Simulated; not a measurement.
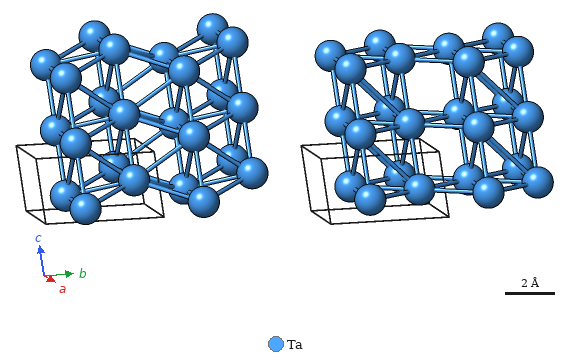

Two geometries of solid Ta (set up in P-1), drawn at one scale. One is the start of a relaxation, the other its converged end. The picture is a ball-and-stick view of the cell of the calculation, reduced to other axes, repeated 2 × 2 × 3 with one cell outlined, seen slightly off an axis. Lengths and directions refer to the drawn axes.

Method: DFT LDA, scalar-relativistic, plane waves, PAW. (plane-wave cutoff 420 eV; k-point mesh 12 × 12 × 8; occupations gaussian; smearing width 0.15 eV; no spin polarisation; atoms relaxed in a fixed cell; force threshold 0.01 eV/Å; at most 80 steps)

### Which geometry has the lower energy?

The right one is the relaxed one. The largest moves, 0.39 Å, are those of Ta atoms. The cell stays as it was. Among the contacts that change: Ta–Ta 3.026 → 3.530 Å, Ta–Ta 3.060 → 3.530 Å, Ta–Ta 3.036 → 2.903 Å, Ta–Ta 3.007 → 2.903 Å. The space group (tolerance 0.01 Å) goes from P-1 (No. 2) to Fmmm (No. 69). After 5 accepted moves (7 points after the start) the energy has fallen by 141 meV per atom. Largest force component: 0.26 eV/Å at the start, 0.00017 eV/Å at the end. The line search rejected the trial step at point 1 of the run, counted from 0. 1 step only repeated the SCF at the same geometry. Cost: 95 s on 2 threads of AMD EPYC 7R43 64-Core Processor (Zen 3), with other jobs on the host, peak memory 0.61 GiB.
